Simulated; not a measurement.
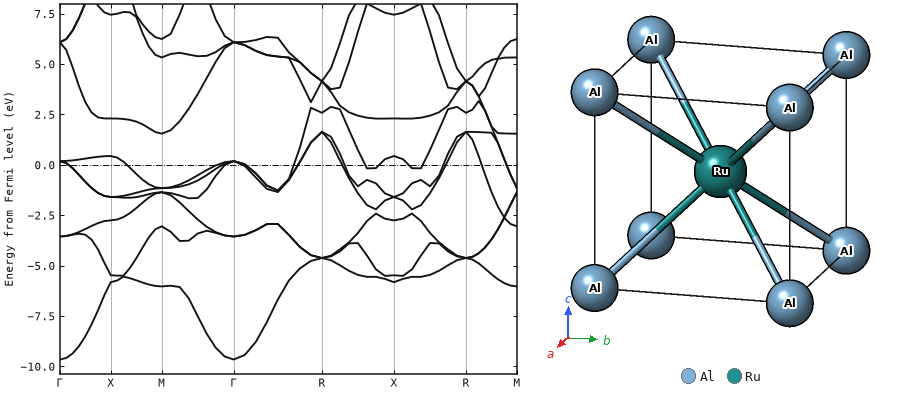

Band structure, beside the structure. Energies are counted from the Fermi level. The path runs straight from each named point to the next.

System: AlRu, space group Pm-3m, 2 atoms in the cell.

Method: DFT, PBE, all-electron LAPW, scalar-relativistic, no spin polarisation, 12×12×12 k mesh, Fermi-Dirac smearing of 0.05 eV.

Q: Is there a gap at the Fermi level?

A: A metal: 3 bands cross the Fermi level along this path.

Q: On which lines of the path do bands cross the Fermi level?

A: Bands cross the Fermi level on every line of the path.

Timing: the run behind this (2 atoms in its input) took 16 s of wall time on one thread (processor not recorded). The program was a development build.
